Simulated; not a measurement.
W$_{3}$O

```
W O
1.0
     0.00000    0.00000    4.83135
     4.83135    0.00000    0.00000
     0.00000    4.83135    0.00000
W O
6 2
Direct
  0.00000 0.00000 0.76294
  0.75000 0.50000 0.51294
  0.50000 0.75000 0.01294
  0.00000 0.00000 0.26294
  0.25000 0.50000 0.51294
  0.50000 0.25000 0.01294
  0.50000 0.00000 0.50000
  0.00000 0.50000 0.00000
```

Space group P4₂mc; a structure from a database of computed crystals, not necessarily the ambient phase; changed on purpose from its base cell (all W atoms moved +0.062 Å, as atom 1 along Cartesian [0 1 0]).

Theory: DFT PBEsol, scalar-relativistic, plane waves, PAW.

In a PAW calculation such maps are meaningful between the atoms, not at the nuclei.

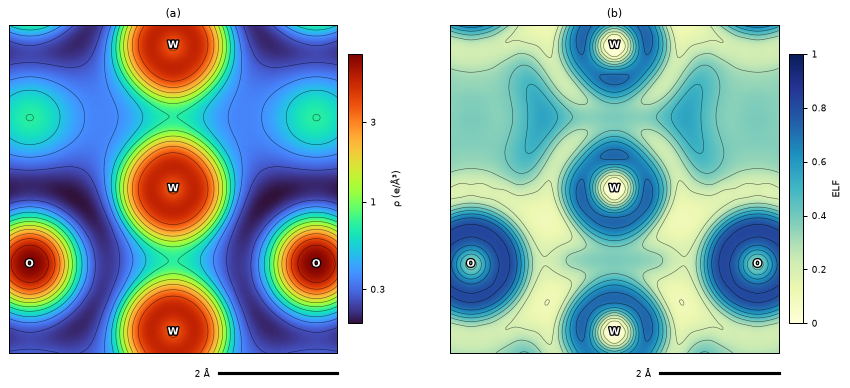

Figure 1. (a) valence electron density; (b) ELF on the (010) plane of the conventional cell.

Question: Describe what can be read from this map.

Answer: The plane passes through W and O nuclei.
W–W (2.42 Å): ρ is about 0.73 e/Å³ halfway; the ELF is about 0.40 at the midpoint.
W–O (2.67 Å): ρ is about 0.23 e/Å³ halfway; the ELF is about 0.10 at the midpoint (no shared electron pair shows on this line).
W–O (2.73 Å): the density is about 0.21 e/Å³ at the midpoint; the ELF is about 0.10 at the midpoint; no localised pair shows between them.

Between the atoms the lowest density in this plane is 0.19 e/Å³.
The features right at W lie inside the PAW spheres, where the map follows smoothed inner orbitals and isn't to be read closely.

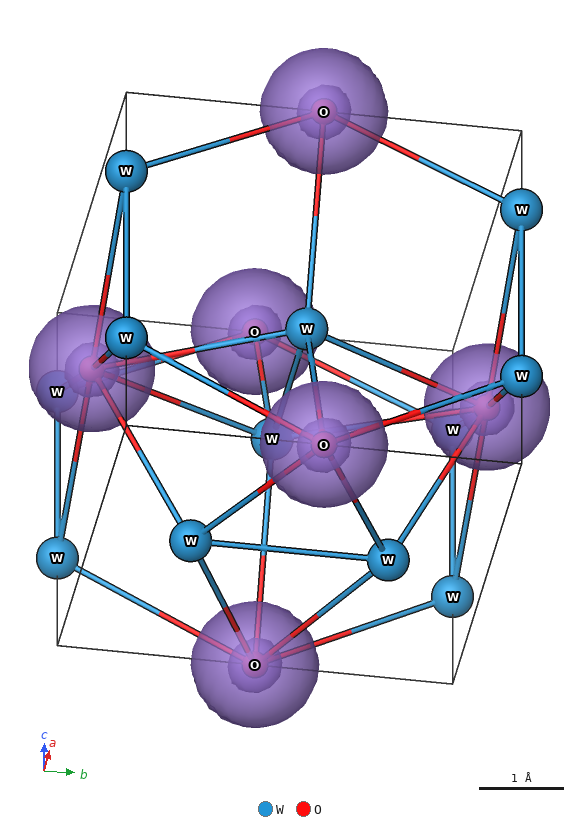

Figure 2. Isosurface of the ELF at 0.7 (purple), seen at an oblique angle. Only the valence region is drawn (cores and ρ < 0.01 e/Å³ removed). Sticks mark near contacts.

Question: Where are the electrons localised?

Answer: The surface consists of two regions wrapped around O (the valence shell of each), counted in one cell of 8 atoms. Regions shared between cells count once.


 W–O (2.65 Å): the ELF is about 0.10 at the midpoint; no localised pair shows between them.

Question: Does the calculation give a band gap?

Answer: It has no gap at the Fermi level in this calculation; for some compounds with open d or f shells that is a failure of the functional, or of the magnetic order tried, and not a property.

Timing: the PBEsol single point behind this (8 atoms in its input) took 51 s (wall time) on 2 threads of Intel Xeon at 2.5 GHz (Skylake/Cascade Lake), with a peak memory of 0.63 GiB. Launch command: `dft run input.yaml --threads 2 --pin off --max-ram 5120MiB --backend cpu --events-out ev --progress --plain --runs-dir out`. The host was shared with other jobs. The program was a development build.
